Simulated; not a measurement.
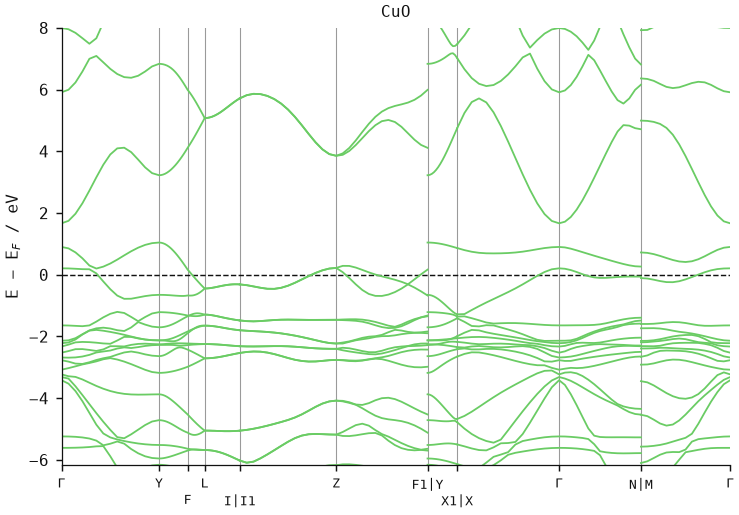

Band structure. Energies are counted from the Fermi level.

System: CuO, space group Cc, 4 atoms in the primitive cell; a = 2.90 Å, b = 2.90 Å, c = 5.13 Å, α = 97.78°, β = 97.78°, γ = 72.32°.

Method: LDA, built-in PAW, no spin polarisation, no spin-orbit coupling, 6×6×3 k mesh, 420 eV cutoff, Fermi-Dirac smearing of 0.05 eV.

**Is there a gap at the Fermi level?**

A metal: 2 bands cross the Fermi level along this path.

**Which levels at Γ lie nearest to the Fermi level?**

At Γ the nearest levels lie 1.64 eV below and 0.20 eV above the Fermi level.

**On which lines of the path do bands cross the Fermi level?**

Bands cross the Fermi level on Γ–Y, F–L, I1–Z, Z–F1, X–Γ, Γ–N and M–Γ, and not on Y–F, L–I and Y–X1.

The k mesh is coarse (spacing up to 0.41 Å⁻¹), so the values aren't converged. The run has no spin polarisation, though such a crystal can be magnetic. Semilocal functionals often make such compounds metallic where correlation or magnetic order opens a gap, which also shifts bond lengths. The PAW data sets were made with another functional. The cell is at −9 GPa in this functional. The cell was derived from a database entry in an earlier step, so it needn't be the measured one. In reduced coordinates of the cell that was run, Y is (−0.5, −0.5, 0), F is (−0.525, −0.525, 0.326), L is (−0.5, −0.5, 0.5), I is (−0.634, −0.366, 0.5), I1 is (−0.366, 0.366, 0.5), Z is (0, 0, 0.5), F1 is (−0.475, −0.475, 0.674), X1 is (−0.613, −0.387, 0), X is (−0.387, 0.387, 0), N is (−0.5, 0, 0) and M is (−0.5, 0, 0.5).

The LDA band structure behind this (4 atoms in its input) took 11 s of wall time on 2 threads of Arm Neoverse V1, with a peak memory of 0.35 GiB. Launch command: `dft run input.yaml --threads 2 --pin off --max-ram 5632MiB --backend cpu --events-out ev --progress --plain --runs-dir out`. The host was shared, and the program was a development build.
